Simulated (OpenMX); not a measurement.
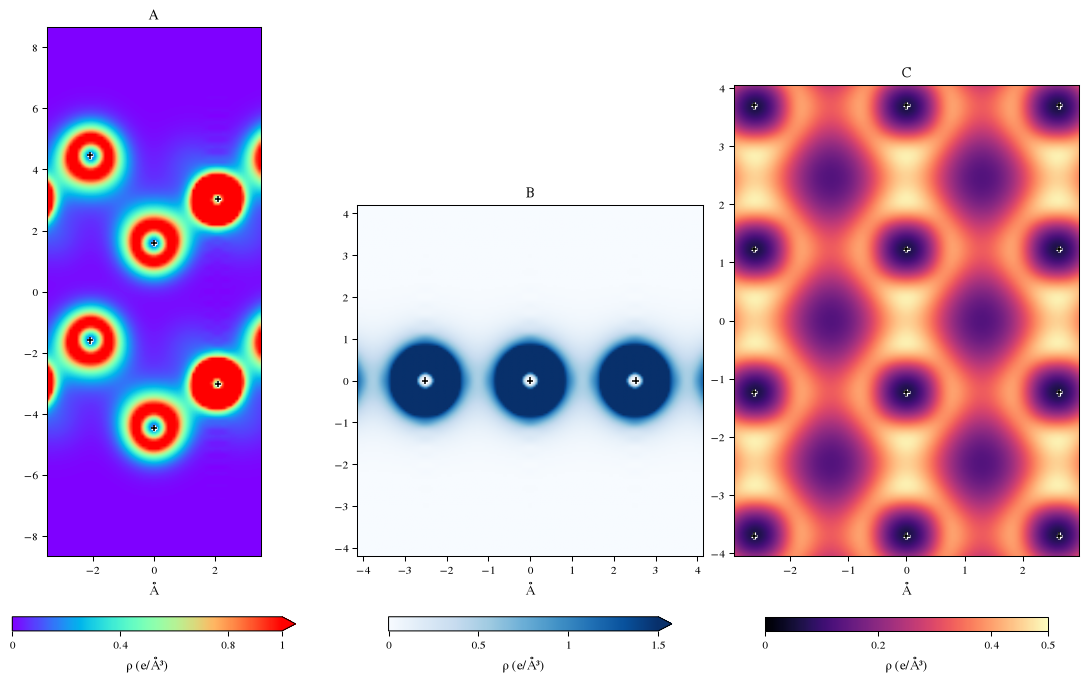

The valence charge density (pseudo) of 3 systems, each on a plane through atoms (crosses mark nuclei in the plane).

All numbers below come from Kohn-Sham DFT of a periodic cell, PBE, OpenMX 2013 PBE set (OpenMX).

System 1: HfS₂ (slab), the (110) plane of the calculation cell, a cut from vacuum to vacuum. Not relaxed (largest force 0.4 eV/Å).

```
CELL_PARAMETERS angstrom
3.63966 0.00000 0.00000
-1.81983 3.15204 0.00000
0.00000 0.00000 23.91437
ATOMIC_POSITIONS crystal
S 0.66667 0.33333 0.31362
Hf 0.00000 0.00000 0.37339
S 0.33333 0.66667 0.43316
S 0.66667 0.33333 0.56684
Hf 0.00000 0.00000 0.62661
S 0.33333 0.66667 0.68638
```

System 2: Si, the (100) plane of the conventional cell. Space group P6/mmm; a cell that goes back to a database of computed crystals (as listed there, or changed since), not necessarily the ambient phase; computed pressure about 4 GPa in this cell.

System 3: Pt, the (100) plane of the calculation cell, a cut from vacuum to vacuum. 

```
CELL_PARAMETERS angstrom
2.52308 0.00000 0.00000
0.00000 2.52308 0.00000
0.00000 0.00000 23.80000
ATOMIC_POSITIONS crystal
Pt 0.00000 0.00000 0.29412
```

Which map belongs to which system?

Answer. Panel A is system 1, HfS₂: the plane holds S and Hf. Hf–S (2.54 Å): ρ is about 0.43 e/Å³ halfway. Panel B is system 3, Pt: the plane holds Pt. Pt–Pt (2.52 Å): ρ is about 0.51 e/Å³ halfway. Panel C is system 2, Si: the plane holds Si. Si–Si (2.47 Å): ρ at the midpoint is about 0.45 e/Å³.

Wall times: PBE band structure, 37 s; PBE single point (2 runs), 46 s to 3.9 min each. They ran on one thread of various AMD EPYC and Arm Neoverse processors. Launch command of the longest: `openmx HfS2.dat -nt 1 > HfS2.std`. The times give a sense of scale, and aren't a controlled comparison. The hosts were shared, so the times are rough.
